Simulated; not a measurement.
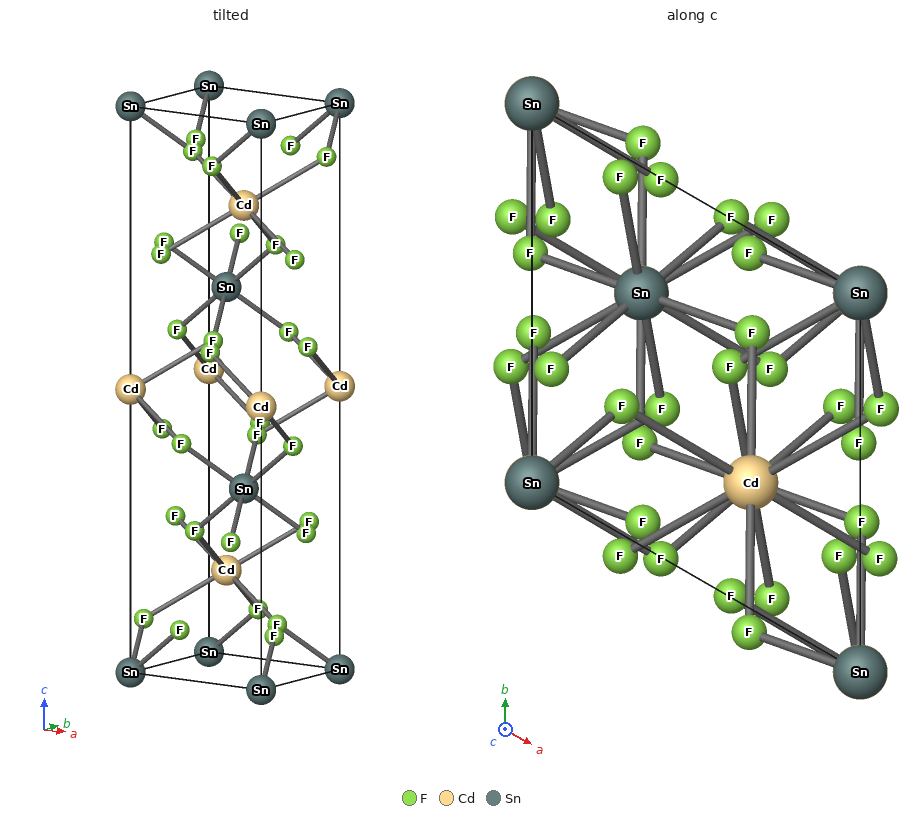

A ball-and-stick rendering, viewed slightly off an axis and along the c axis. One conventional unit cell is framed, with atoms on its boundary repeated. Cell: a = 5.38 Å, b = 5.38 Å, c = 14.50 Å, α = 90.00°, β = 90.00°, γ = 120.00°.

Where the cell comes from: a structure as deposited in the Crystallography Open Database, scaled to 100.5 % of the listed volume. No relaxation was applied. A calculation with the program used it as input.

Q: What is this?

A: Composition: CdSnF6. The atoms follow space group R-3 (No. 148); the Bravais lattice is rhombohedral (trigonal R). With Z = 3, the cell contains 3 Cd, 3 Sn, 18 F. F is coordinated by one Cd and one Sn in a bent arrangement (about 2.4 Å to Cd, 2.1 Å to Sn). About every Cd there are six F in a distorted octahedral arrangement at about 2.4 Å. Each Sn is bonded to six F in an octahedral arrangement at about 2.1 Å. The bonds build a three-dimensional framework.

All computed values are from the program, DFT, PAW plane waves, r2SCAN. Settings: a basis cut at 500 eV, k-points about 0.26 Å⁻¹ apart, Fermi-Dirac smearing of 0.1 eV, no spin polarisation.

Q: Metal or not?

A: An insulator at this level, with a gap of 3.68 eV on the k-mesh.

Q: State the Bader charges by element.

A: Cd +1.57 e; Sn +2.75 e; F -0.72 e.

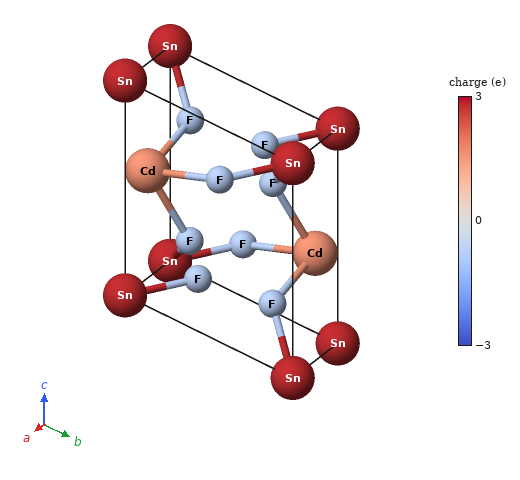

The atoms coloured by those charges. The run's cell of 8 atoms is drawn, so axes and origin can differ from the first picture.

Q: Does this geometry sit at a stationary point of the energy?

A: No. The largest force is 1.48 eV/Å, on F. The pressure is -12.4 GPa, so the cell would contract.

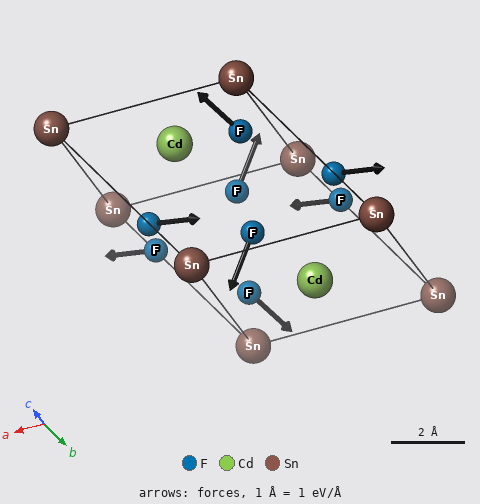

The forces as arrows. The run's cell of 8 atoms is drawn, so axes and origin can differ from the first picture.

Time and hardware: the run behind this (8 atoms in its input) took 3.5 min (wall time) on one thread (processor not recorded). The program was a development build.
